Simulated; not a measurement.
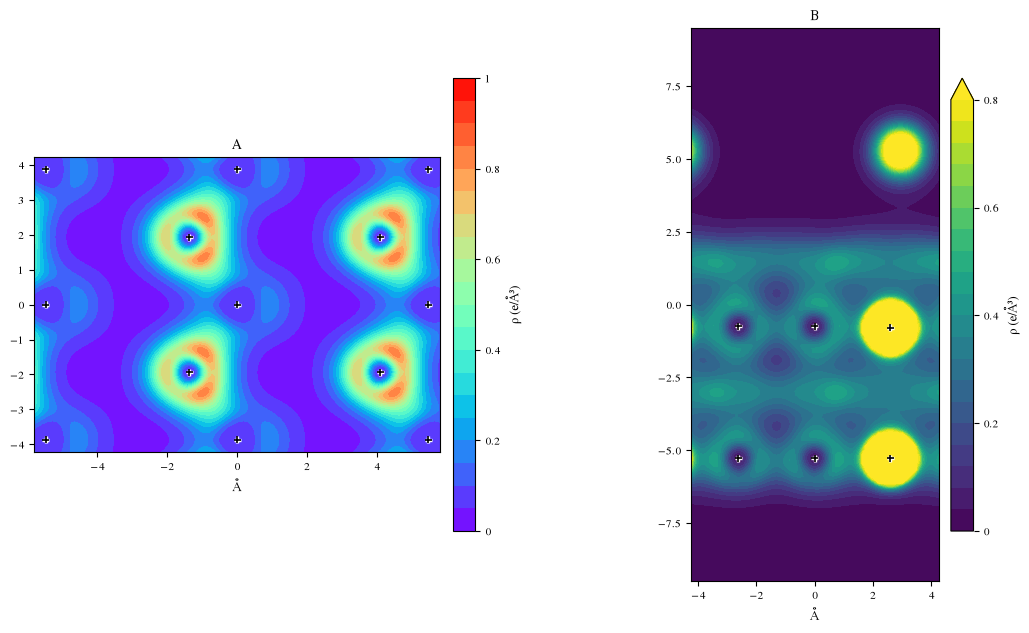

The valence charge density (pseudo) of 2 systems, each on a plane through atoms (crosses mark nuclei in the plane).

Theory: DFT PBEsol, scalar-relativistic, plane waves, PAW.

System 1: Si$_{8}$Mo$_{4}$S (slab), the (110) plane of the calculation cell, a cut from vacuum to vacuum. Not relaxed (largest force component 1.1 eV/Å); computed without spin polarisation.

```
CELL_PARAMETERS angstrom
4.51144 0.00000 0.00000
-2.25572 3.91069 0.00000
0.00000 0.00000 25.76716
ATOMIC_POSITIONS crystal
Si 0.16494 0.32988 0.32988
Si 0.83506 0.67012 0.32988
Mo 0.50000 0.00000 0.32988
Si 0.66494 0.32988 0.41742
Si 0.33506 0.67012 0.41742
Mo 0.00000 0.00000 0.41742
Si 0.16476 0.32952 0.50580
Si 0.83524 0.67048 0.50580
Mo 0.50000 0.00000 0.50398
Si 0.66263 0.32526 0.59247
Si 0.33737 0.67474 0.59247
Mo 0.00000 0.00000 0.58874
S 0.66263 0.07526 0.73971
```

System 2: AlP, the (011) plane of the conventional cell. Space group F-43m.

### Which map belongs to which system?

Panel A is system 2, AlP: the plane holds Al and P. Al–P (2.37 Å): ρ at the midpoint is about 0.51 e/Å³. Panel B is system 1, Si$_{8}$Mo$_{4}$S: the plane holds Si and Mo.

Wall times: PBEsol cell relaxation (2 atoms), 11 s on one thread of Arm Neoverse N1; PBEsol single point (13 atoms), 38 s on 2 threads of AMD EPYC 9R45 (Zen 5). The times give a sense of scale, and aren't a controlled comparison. The hosts were shared, and the program was a development build.
